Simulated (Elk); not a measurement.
## Sb: 7 runs along one coordinate

System: Sb (R-3m, 2 atoms in the cell).
Method: Kohn-Sham DFT of a periodic cell, PBEsol, APW+lo converged, no spin polarisation (Elk 11.2.3 (patched build)).

The 7 runs differ only in the geometry, by an even scaling of the cell at fixed fractional positions. The structure derives from an entry of the Crystallography Open Database.

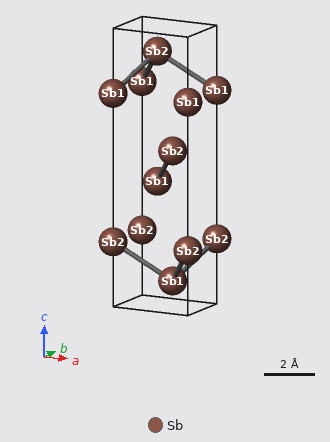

Figure 1. The structure of run 4 (ball-and-stick view of the cell 3 times as large as that of the calculation, set on its symmetry axes, seen slightly off an axis; atoms are numbered from 1 in the order of the input). An atom can appear more than once, as a periodic image.

**The input (elk.in) of run 4**
```
tasks
  0

xctype
  22

rgkmax
  10.0

gmaxvr
  20.0

lmaxapw
  10

lmaxo
  10

nrmtscf
  1.5

nxlo
  2

lorbcnd
  .true.

nempty
  8

epspot
  1e-06

epsengy
  1e-05

maxscl
  120

stype
  3

swidth
  0.001837466

tforce
  .true.

sppath
  './'

avec
  4.07084801767 2.35030519885 7.10159077634
  -4.07084801767 2.35030519885 7.10159077634
  0.00000000000 -4.70061039771 7.10159077634

atoms
  1
  'Sb.in'
  2
  0.7665100000 0.7665100000 0.7665100000   0.000 0.000 0.000
  0.2334900000 0.2334900000 0.2334900000   0.000 0.000 0.000

ngridk
  8 8 8
```

**Species file Sb.in of run 4**
```
 'Sb'                                       : spsymb
 'antimony'                                 : spname
  -51.0000                                  : spzn
   221954.9021                              : spmass
  0.280056E-06    2.5800    44.3358    600    : rminsp, rmt, rmaxsp, nrmt
  17                                        : nstsp
   1   0   1   2.00000  T                   : nsp, lsp, ksp, occsp, spcore
   2   0   1   2.00000  T
   2   1   1   2.00000  T
   2   1   2   4.00000  T
   3   0   1   2.00000  T
   3   1   1   2.00000  T
   3   1   2   4.00000  T
   3   2   2   4.00000  T
   3   2   3   6.00000  T
   4   0   1   2.00000  T
   4   1   1   2.00000  T
   4   1   2   4.00000  T
   4   2   2   4.00000  F
   4   2   3   6.00000  F
   5   0   1   2.00000  F
   5   1   1   1.00000  F
   5   1   2   2.00000  F
   1                                        : apword
    0.1500   0  F                           : apwe0, apwdm, apwve
   0                                        : nlx
   5                                        : nlorb
   0   2                                    : lorbl, lorbord
    0.1500   0  F                           : lorbe0, lorbdm, lorbve
    0.1500   1  F
   1   2                                    : lorbl, lorbord
    0.1500   0  F                           : lorbe0, lorbdm, lorbve
    0.1500   1  F
   2   2                                    : lorbl, lorbord
    0.1500   0  F                           : lorbe0, lorbdm, lorbve
    0.1500   1  F
   2   2                                    : lorbl, lorbord
    0.1500   0  F                           : lorbe0, lorbdm, lorbve
   -1.2137   0  T
   0   2                                    : lorbl, lorbord
    0.1500   0  F                           : lorbe0, lorbdm, lorbve
   -0.4804   0  T
```

Command:
```bash
OMP_NUM_THREADS=2 elk
```

Lattice vectors (Å) and fractional positions of run 4:
```
   2.154200    1.243728    3.758000
  -2.154200    1.243728    3.758000
   0.000000   -2.487456    3.758000
Sb  0.766510  0.766510  0.766510
Sb  0.233490  0.233490  0.233490
```

Run 2 has the same physical settings and fractional positions; its lattice vectors (Å) are:
```
   2.125086    1.226919    3.707210
  -2.125086    1.226919    3.707210
   0.000000   -2.453838    3.707210
```

**Results, with one run withheld**

```csv
run,volume per atom (Å³),"free energy per atom, from the lowest run given (meV)"
1,28.393,22.40
2,28.998,?
3,29.602,2.40
4,30.206,0.00
5,30.810,1.92
6,31.414,7.73
7,32.018,17.06
```

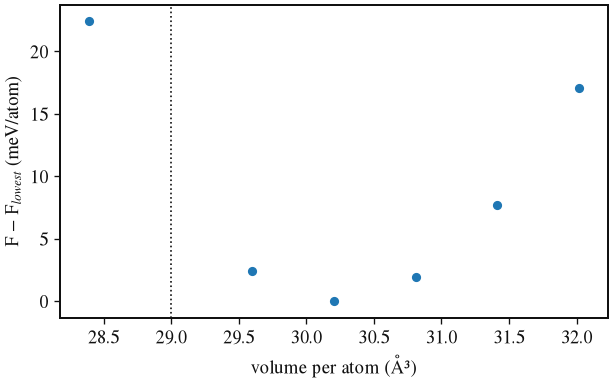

Figure 2. Free energy per atom of the runs given; the dotted line marks run 2.

What should run 2 give?

A cubic polynomial in V^(−2/3) (the Birch–Murnaghan form), fitted to the 6 runs given, misses them by at most 0.01 meV per atom. With x = V^(−2/3) − 0.10274 Å⁻², it reads F = 0.096393 − 711.31 x + 1.145e+06 x² + 2.7555e+06 x³ (meV per atom). At run 2 it gives 9.68 meV per atom, and the run itself gives 9.67. The fit has its minimum at 30.229 Å³ per atom, where V d²F/dV² gives 57.4 GPa. Cell shape and fractional positions are held, so this is the stiffness under even scaling; the relaxed bulk modulus wasn't computed.

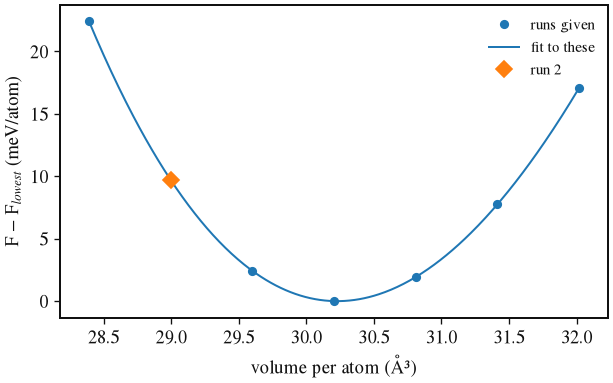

Figure 3. The fit and the withheld run.

**End of the output (run 2)**
```
[...]

Charges :
 core                        :    72.00000000
 valence                     :    30.00000000
 interstitial                :    4.080518145
 muffin-tins (core leakage)
  species : 1 (Sb)
   atom 1                    :    48.95974093     (  0.8805532656E-03)
   atom 2                    :    48.95974093     (  0.8805532656E-03)
 total in muffin-tins        :    97.91948186
 total calculated charge     :    101.9982417
 total charge                :    102.0000000
 error                       :   0.1758318766E-02

┌──────────────────────────────┐
│ Self-consistent loop stopped │
└──────────────────────────────┘

Warning : core states of species 1 leak from the muffin-tin :   0.8805532656E-03

Wrote STATE.OUT

Warning : forces can be off the total's slope at a low rgkmax or by a GGA

Forces :
 species :    1 (Sb)
  atom :    1
   Hellmann-Feynman          :    -0.00000000    0.00000000   -0.18515026
   IBS                       :     0.00000000   -0.00000000    0.17853457
   total force               :    -0.00000000    0.00000000   -0.00661569
   total magnitude           :     0.00661569
  atom :    2
   Hellmann-Feynman          :     0.00000000   -0.00000000    0.18515026
   IBS                       :    -0.00000000    0.00000000   -0.17853457
   total force               :     0.00000000   -0.00000000    0.00661569
   total magnitude           :     0.00661569
```

The program warns: core states of species 1 leak from the muffin-tin; forces can be off the total's slope: 2 to 8 per cent in diamond at rgkmax 7 and under, 4e-4 Ha/bohr in iron by PBE: check them with a larger rgkmax.

Time and hardware: 7 timed runs behind this (PBEsol equation of state; inputs of 2 atoms) needed 99 s to 2 min of wall time each (median 1.8 min), on 2 threads of Arm Neoverse V2. The hosts were shared, so the times are rough.
